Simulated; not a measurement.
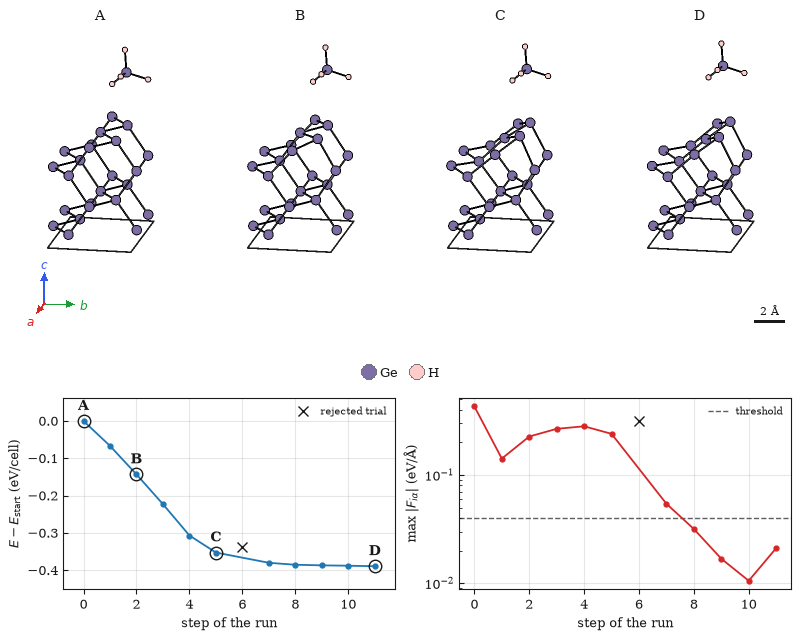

Frames of a constrained relaxation of a slab of composition Ge₁₇H₄ (cut from the Fd-3m phase), marked on the history of the run. The picture is a ball-and-stick view of the cell of the calculation, outlined in the plane, without the vacuum (origin shifted), seen slightly off an axis.

Case: 1 GeH4 a cell, tilted, over a top Ge site. The slab is the (1 1 0) face of Ge with GeH4 on it. 8 atoms are held fixed.

All numbers below come from DFT PBE+D3(BJ), scalar-relativistic, plane waves, PAW.

The input:
```yaml
crystal:
  lattice:
    - [8.0601468051, 0.0, 0.0]
    - [0.0, 5.6993844632, 0.0]
    - [0.0, 0.0, 26.4276101038]
  atoms:
    - { symbol: Ge, position: [0.25, 0.0, 0.3027137137] }
    - { symbol: Ge, position: [0.75, 0.0, 0.3027137137] }
    - { symbol: Ge, position: [0.5, 0.25, 0.3027137137] }
    - { symbol: Ge, position: [0.0, 0.25, 0.3027137137] }
    - { symbol: Ge, position: [0.5, 0.5, 0.3789611191] }
    - { symbol: Ge, position: [0.0, 0.5, 0.3789611191] }
    - { symbol: Ge, position: [0.75, 0.75, 0.3789611191] }
    - { symbol: Ge, position: [0.25, 0.75, 0.3789611191] }
    - { symbol: Ge, position: [0.75, -0.0021244946, 0.4578774871] }
    - { symbol: Ge, position: [0.25, -0.0021244946, 0.4578774871] }
    - { symbol: Ge, position: [0.0, 0.2521244946, 0.4578774871] }
    - { symbol: Ge, position: [0.5, 0.2521244946, 0.4578774871] }
    - { symbol: Ge, position: [0.0, 0.4985261277, 0.5346564651] }
    - { symbol: Ge, position: [0.5, 0.4985261277, 0.5346564651] }
    - { symbol: Ge, position: [0.25, 0.7514738723, 0.5346564651] }
    - { symbol: Ge, position: [0.75, 0.7514738723, 0.5346564651] }
    - { symbol: Ge, position: [0.0625679148, 0.6877638829, 0.6581144693] }
    - { symbol: H, position: [0.013784166, 0.934458745, 0.6384002387] }
    - { symbol: H, position: [0.0, 0.4985261277, 0.6205514814] }
    - { symbol: H, position: [-0.0174532222, 0.6465208056, 0.7107034093] }
    - { symbol: H, position: [0.2539296071, 0.6715306462, 0.6627989641] }
basis:
  ecutwfc: 420
kpoints:
  mp_grid: { grid: [3, 4, 1] }
hamiltonian:
  xc: pbe
  dispersion: d3bj
scf:
  occupations: { method: gaussian, width: 0.1 }
output:
  forces: true
  eigenvalues: true
  write_density: true
  write_potential: true
  elf: true
  volumetric_format: npy
relax:
  adjacent_minimum: "off"
  f_tol: 0.04
  max_steps: 100
  constraints: [{ sites: [0, 1, 2, 3, 4, 5, 6, 7] }]
efield:
  axis: 3
  dipole_correction: true
  ramp_width: 0.04
```

Command:
```bash
dft run input.yaml --threads 4 --pin off --max-ram 10240MiB --backend cpu --events-out ev --progress --plain --runs-dir out
```

**What happens along the run?**

Over 10 accepted moves (11 points after the start) the energy falls by 0.389 eV per cell of the calculation. The largest force component goes from 0.43 to 0.021 eV/Å. The line search rejected the trial step at point 6 of the run, counted from 0. The largest moves, 0.59 Å, are those of Ge13 and Ge14. Ge14 goes at 38° to the normal (−c side). Largest moves by element: Ge 0.59 Å, H 0.51 Å. The cell doesn't change. Near-neighbour distances that change, for instance: Ge10–Ge15 2.468 → 2.520 Å, Ge5–Ge12 2.519 → 2.490 Å, Ge13–Ge15 2.478 → 2.498 Å, Ge17–H18 1.550 → 1.535 Å. Bond angles that change, for instance: Ge10–Ge15–Ge13 109.3° → 88.0°, Ge12–Ge14–Ge16 109.3° → 125.8°, Ge11–Ge13–Ge15 109.3° → 125.3°. From step 0 to 2: Ge13 moves most (0.30 Å), energy −0.143 eV per cell of the calculation. From step 2 to 5: Ge14 moves most (0.47 Å), energy −0.209 eV per cell of the calculation. From step 5 to 11: Ge and H atoms move most (0.33 Å), energy −36.7 meV per cell of the calculation.

| step | E − E(0), meV/atom | largest force component, eV/Å | note |
| --- | --- | --- | --- |
| 0 | 0.00 | 0.4286 |  |
| 1 | -3.18 | 0.1415 |  |
| 2 | -6.82 | 0.2263 |  |
| 3 | -10.61 | 0.2664 |  |
| 4 | -14.61 | 0.2812 |  |
| 5 | -16.78 | 0.2395 |  |
| 6 | -16.05 | 0.3145 | rejected |
| 7 | -18.09 | 0.0542 |  |
| 8 | -18.34 | 0.0317 |  |
| 9 | -18.42 | 0.0168 |  |
| 10 | -18.46 | 0.0105 |  |
| 11 | -18.53 | 0.0211 |  |

Limits of the set-up: the periodic images lie only 5.7 Å apart, so the values are limited by the cell's size.

Run time: the PBE+D3(BJ) relaxation behind this (21 atoms in its input) needed 4 min of wall time on 4 threads of Intel Xeon 6975P-C (Granite Rapids), with a peak memory of 3.6 GiB. The host was shared, so the time is rough. The program was a development build.
